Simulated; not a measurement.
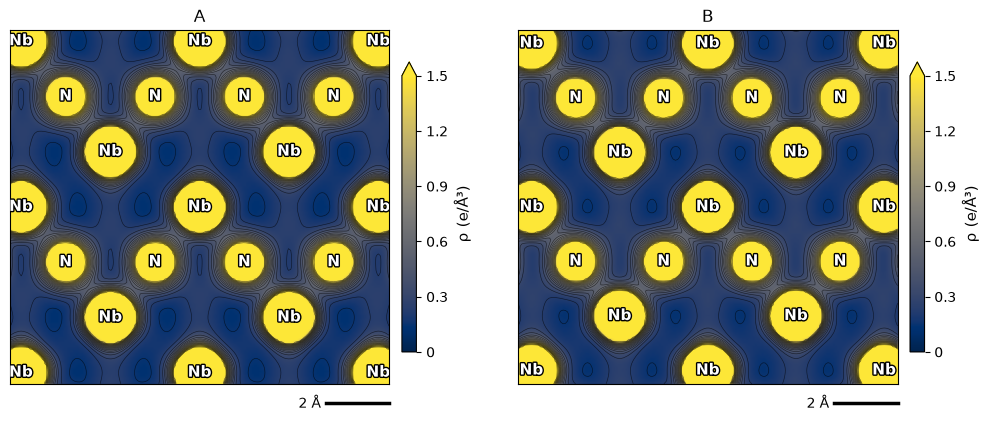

NbN. The valence electron density of two cells that differ in size, on the (110) plane of each (indices in the axes of the calculation cell), at one length scale and on one colour scale; one has 10.7 and the other 11.2 Å³ an atom.

Space group P6₃/mmc; started from the NbN prototype; the program warned that a starting moment wasn't kept.

All numbers below come from DFT PBE, spin-orbit coupling, plane waves, PAW.

The density is the valence pseudo-density of a PAW calculation; it isn't the true density close to the nuclei.

### Which is the denser cell? Describe the effect of the change.

Panel B is the smaller cell, by 4 % in volume. From the larger cell to the smaller, Nb–N goes from 2.24 to 2.21 Å, and the density at its midpoint from 0.52 to 0.55 e/Å³; the pressure goes from −11 to 0.0 GPa.

Timing: of two timed runs behind this (inputs of 4 atoms), the shorter needed 39 s of wall time and the longer 78 s, on 4 threads of Arm Neoverse V2. Among them: PBE fixed-volume relaxation with spin-orbit coupling, 39 s. The hosts were shared, and the program was a development build.
